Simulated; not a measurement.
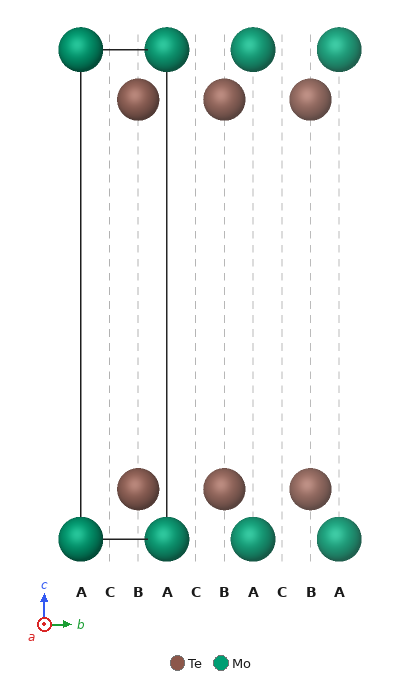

The picture looks along a close-packed row of the hexagonal mesh; c points upwards. The dashed lines mark the three columns A (0, 0), B (1/3, 2/3) and C (2/3, 1/3). The sequence starts with the first layer at or above the cell's origin.

The compound is Te2Mo, taken as the input geometry of an electronic-structure calculation (not necessarily at equilibrium).

Q: Read off the stacking sequence over one period.

A: Mo(A) – Te(B) – Te(B) (three layers in 17.52 Å).

Q: How are the Te layers alone stacked?

A: Te layers alone: BB, a sequence in which some neighbouring layers lie directly above each other.

Q: Which positions between or in the Te layers do the other atoms fill?

A: Mo: one trigonal-prismatic site (per hexagonal cell). One of the two gaps between Te layers is empty, 13.94 Å wide.

Q: What short polytype symbol fits?

A: Polytype symbol 1H, the symbol of a layered MX2 polytype (number of slabs in the repeat and lattice).

The PBE+D3(BJ) single point behind this (3 atoms in its input) took 8.3 s of wall time on one thread (processor not recorded). The program was a development build.
